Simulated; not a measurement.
Single-point calculation of CoTe

System: CoTe (P6₃/mmc, 4 atoms in the cell).
Method: DFT PBEsol, spin-orbit coupling, plane waves, PAW.

The structure derives from an entry of the Crystallography Open Database. The run did not end well. It belongs to a series of runs on one base structure; here: volume × 1.05, atoms carried along.

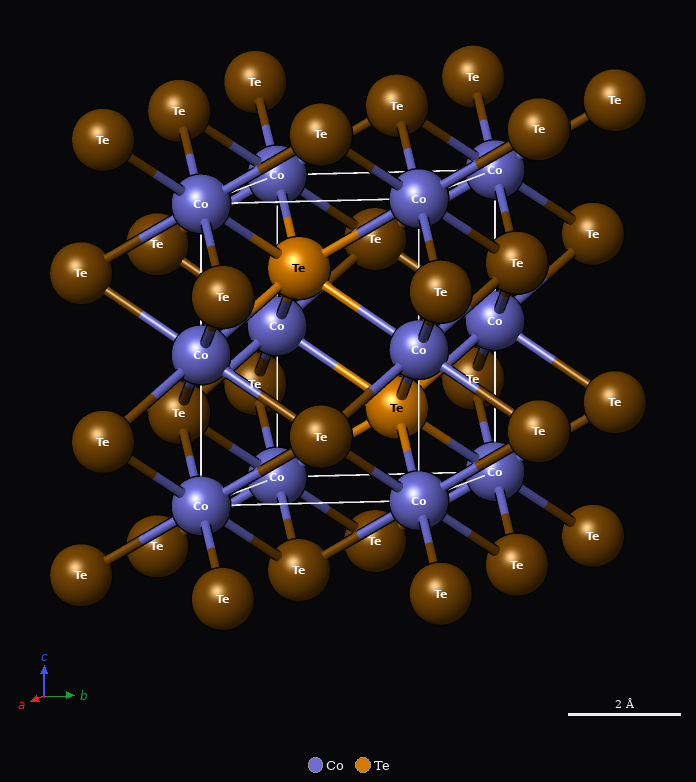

Fig. 1: The structure as given in the input (ball-and-stick view of the cell of the calculation, seen slightly off an axis; neighbours outside the cell are drawn fainter).

## Input file
```yaml
crystal:
  lattice:
    - [3.9497145096, -1.0e-10, 0.0]
    - [-1.9748572547, 3.420553103, 0.0]
    - [0.0, 0.0, 5.4478849469]
  atoms:
    - { symbol: Co, position: [0.0, 0.0, 0.0] }
    - { symbol: Co, position: [0.0, 0.0, 0.5] }
    - { symbol: Te, position: [0.3333333333, 0.6666666667, 0.25] }
    - { symbol: Te, position: [0.6666666667, 0.3333333333, 0.75] }
basis:
  ecutwfc: 420
  ecutrho_ratio: 4
kpoints:
  mp_grid: { grid: [6, 6, 4] }
hamiltonian:
  xc: pbesol
scf:
  occupations: { method: gaussian, width: 0.05 }
output:
  forces: true
  stress: true
  eigenvalues: true
  populations: true
  topological_invariants: true
magnetization:
  noncollinear: true
  spin_orbit: true
```

Launch command:
```bash
dft run input.yaml --threads 4 --pin off --max-ram 9216MiB --backend cpu --events-out ev --progress --plain --runs-dir out
```

## Output
```
band count auto-derived: 100 (N_el = 66.0; filled up to band 66; 80 without output.topological_invariants, output.pair_interaction, output.eigenstates.de_dk, output.active_space.bands or, under a hybrid functional, output.transmission)
Engine: dft, x86_64-unknown-linux-gnu
Pseudopotentials: kind: paw_fr
Pseudopotential: Co, paw_fr, valence charge 17, recommended cutoff 420 eV (normal), Co.paw#standard-fr
Pseudopotential: Te, paw_fr, valence charge 16, recommended cutoff 420 eV (normal), Te.paw#standard-fr
Functional definition: PBEsol
  exchange = pbesol_x
  correlation = pbesol_c
non-collinear run that drives no moment, with spin-orbit: no starting moment large enough to seed its density (crystal.atoms[].spin), no starting occupations that ask for one, no magnetisation constraint and no magnetic field, so the semilocal B_xc is pinned to zero
Crystal: 4 atoms, lattice volume = 73.602 Å³
Basis set: ecut = 420 eV, 1471 PW (Γ), exchange–correlation on 54×54×80 points (8 copies of the dense FFT grid, shifted against one another)
Bands: 100, of which v1, the nominal top of the filled ones, is band 66 counted from 1 (65 counted from 0)
Symmetry: 24 space group operations + 24 with time reversal
Magnetic group: BNS 194.264 (UNI 1494), of the structure as read, at distance tolerance 4.2e-5 Å
k-points: 21 of 144
Projection manifold: j_resolved (fully-relativistic pseudo-atomic orbitals)
Non-local potential: Co, projectors of the file, l = 0: 3, l = 1: 4, l = 2: 6, l = 3: 2
Non-local potential: Te, projectors of the file, l = 0: 2, l = 1: 4, l = 2: 4, l = 3: 4
PAW form: soft (Blöchl's): semilocal exchange-correlation on the pseudo side does not see the compensation charge
PAW frozen core: Co, regenerated for the run's functional, and the local potential with it (the file was generated under x = pbe(κ = 0.804, μ = 0.2195149727645171), c = pbe(β = 0.06672455060314922))
PAW frozen core: Te, regenerated for the run's functional, and the local potential with it (the file was generated under x = pbe(κ = 0.804, μ = 0.2195149727645171), c = pbe(β = 0.06672455060314922))
PAW one-centre angular grid: Co, 590 points (default); XC on 64 Gauss nodes
PAW one-centre angular grid: Te, 590 points (default); XC on 64 Gauss nodes
Initial density: superposition of atomic densities (chi_scale 0.1, normalization cell, long waves kept (reshape's long-wave potential 0.00 eV rms))
Initial wavefunctions: pseudopotential atomic-orbital guess
Functional: x = pbesol(κ = 0.804, μ = 0.12345679012345678), c = pbesol(β = 0.046)
SCF iter   1: F=—  HF=-24002.632042 eV  |F-HF|=—  |Δ(HF+E_count)|=         —  Δρ=2.97e-1  dr2=6.31e1  dr2_m=0.00e0 (ungated)  ethr=3.10e-3  |M|=0.00e0 ∫|m|=0.00e0 μB  |m|>n=0.0e0 m-floor=0.0e0 τ_xc=0.0e0  β_m=0.30  ⟨swp⟩=6.7  Hψ=5121  notcnv=0  defer=292
preconditioner: auto → Kerker (q_TF=auto, 2.679 Å⁻¹)  [metal: Δε(μ)=0.041 eV  Ē_g=13.094 eV  σ=0.050 eV  W_gap=0.43  n_scr=22 (ndim 8)  ℏωp=23.7 eV  f_vac=0.000  D(μ)=1.85/eV (n_scr^D=8)]
spin=Noncollinear: Kerker preconditioning applied to the charge; magnetization (m_x, m_y, m_z) channels mix plain (no charge-response kernel on spin).
SCF iter   2: F=—  HF=-23996.765560 eV  |F-HF|=—  |Δ(HF+E_count)|=    5.87e0  Δρ=1.31e-1  dr2=4.98e0  dr2_m=0.00e0 (ungated)  ethr=3.10e-3  |M|=0.00e0 ∫|m|=0.00e0 μB  |m|>n=0.0e0 m-floor=0.0e0 τ_xc=0.0e0  β_m=0.27  ⟨swp⟩=3.0  Hψ=2088  notcnv=0  defer=572
preconditioner: auto → Resta (q_TF=auto, 2.679 Å⁻¹)  ε∞=5.0  [insulator: Δε(μ)=0.089 eV  Ē_g=11.786 eV  σ=0.050 eV  W_gap=0.74  n_scr=22 (ndim 8)  ℏωp=23.7 eV  f_vac=0.000  D(μ)=2.11/eV (n_scr^D=20)  ε∞_Penn≈5.0]
spin=Noncollinear: Resta preconditioning applied to the charge; magnetization (m_x, m_y, m_z) channels mix plain (no charge-response kernel on spin).
SCF iter   3: F=—  HF=-23995.616230 eV  |F-HF|=—  |Δ(HF+E_count)|=    1.15e0  Δρ=4.48e-2  dr2=1.80e0  dr2_m=0.00e0 (ungated)  ethr=3.10e-3  |M|=0.00e0 ∫|m|=0.00e0 μB  |m|>n=0.0e0 m-floor=0.0e0 τ_xc=0.0e0  β_m=0.57  ⟨swp⟩=2.0  Hψ=1497  notcnv=0  defer=576
SCF iter   4: F=—  HF=-23995.032914 eV  |F-HF|=—  |Δ(HF+E_count)|=   5.83e-1  Δρ=4.17e-2  dr2=8.50e-1  dr2_m=0.00e0 (ungated)  ethr=2.72e-3  |M|=0.00e0 ∫|m|=0.00e0 μB  |m|>n=0.0e0 m-floor=0.0e0 τ_xc=0.0e0  β_m=0.79  ⟨swp⟩=2.1  Hψ=1463  notcnv=0  defer=574
SCF iter   5: F=—  HF=-23995.002213 eV  |F-HF|=—  |Δ(HF+E_count)|=   3.07e-2  Δρ=1.92e-2  dr2=1.35e-1  dr2_m=0.00e0 (ungated)  ethr=1.29e-3  |M|=0.00e0 ∫|m|=0.00e0 μB  |m|>n=0.0e0 m-floor=0.0e0 τ_xc=0.0e0  β_m=0.70  ⟨swp⟩=2.0  Hψ=891  notcnv=0  defer=574
SCF iter   6: F=—  HF=-23994.982383 eV  |F-HF|=—  |Δ(HF+E_count)|=   1.98e-2  Δρ=4.38e-3  dr2=1.65e-2  dr2_m=0.00e0 (ungated)  ethr=2.04e-4  |M|=0.00e0 ∫|m|=0.00e0 μB  |m|>n=0.0e0 m-floor=0.0e0 τ_xc=0.0e0  β_m=0.80  ⟨swp⟩=2.0  Hψ=1105  notcnv=0  defer=568
SCF iter   7: F=—  HF=-23994.980317 eV  |F-HF|=—  |Δ(HF+E_count)|=   2.07e-3  Δρ=3.23e-3  dr2=6.52e-3  dr2_m=0.00e0 (ungated)  ethr=2.50e-5  |M|=0.00e0 ∫|m|=0.00e0 μB  |m|>n=0.0e0 m-floor=0.0e0 τ_xc=0.0e0  β_m=0.90  ⟨swp⟩=1.3  Hψ=1060  notcnv=0  defer=568
SCF iter   8: F=—  HF=-23994.979769 eV  |F-HF|=—  |Δ(HF+E_count)|=   5.49e-4  Δρ=2.75e-4  dr2=3.46e-5  dr2_m=0.00e0 (ungated)  ethr=9.87e-6  |M|=0.00e0 ∫|m|=0.00e0 μB  |m|>n=0.0e0 m-floor=0.0e0 τ_xc=0.0e0  β_m=0.95  ⟨swp⟩=1.7  Hψ=832  notcnv=0  defer=568
SCF iter   9: F=—  HF=-23994.979787 eV  |F-HF|=—  |Δ(HF+E_count)|=   1.77e-5  Δρ=1.18e-4  dr2=9.28e-6  dr2_m=0.00e0 (ungated)  ethr=5.24e-8  |M|=0.00e0 ∫|m|=0.00e0 μB  |m|>n=0.0e0 m-floor=0.0e0 τ_xc=0.0e0  β_m=0.98  ⟨swp⟩=2.1  Hψ=1098  notcnv=0  defer=568
SCF iter  10: F=-23994.979786 eV  HF=-23994.979786 eV  |F-HF|=1.67e-8  |Δ(HF+E_count)|=   4.71e-7  Δρ=6.57e-6  dr2=2.94e-8  dr2_m=0.00e0 (ungated)  ethr=1.52e-10  |M|=0.00e0 ∫|m|=0.00e0 μB  |m|>n=0.0e0 m-floor=0.0e0 τ_xc=0.0e0  ⟨swp⟩=10.8  Hψ=6466  notcnv=0
Converged-ψ floor refinement (derivative, response, wavefunction or occupation consumer): ⟨swp⟩=7.5  Hψ=8453  notcnv=0
SCF 1 converged in 10 iterations: F = -23994.979786 eV  dr2 = 2.94e-8
  greatest PAW one-centre occupation: 1.001 electrons in one spin orbital (limit 2), on the Co atom at site 1 (counted from 0), in its partial waves of l = 1
```

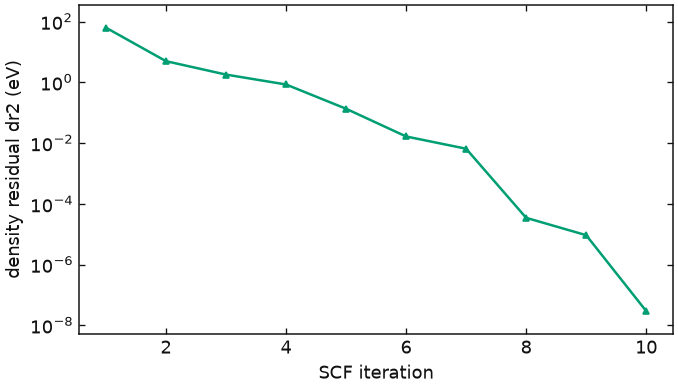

Fig. 2: Convergence of the self-consistent field: density residual dr2 against the SCF iteration. The run ended after 10 iterations.

```
NSCF: frozen V_eff on 24 k-points
```

## What the run reported

```csv
quantity,value
outcome,stopped at the time limit
space group (tolerance 0.01 Å),P6₃/mmc (194)
hardware,"4 threads of Intel Xeon (Sapphire Rapids), 64 GiB of memory available, shared host"
wall time,6.9 min (CPU time 25 min)
peak memory,2.3 GiB
```

## What went wrong

The run was cut off by its time limit, so the output is incomplete.
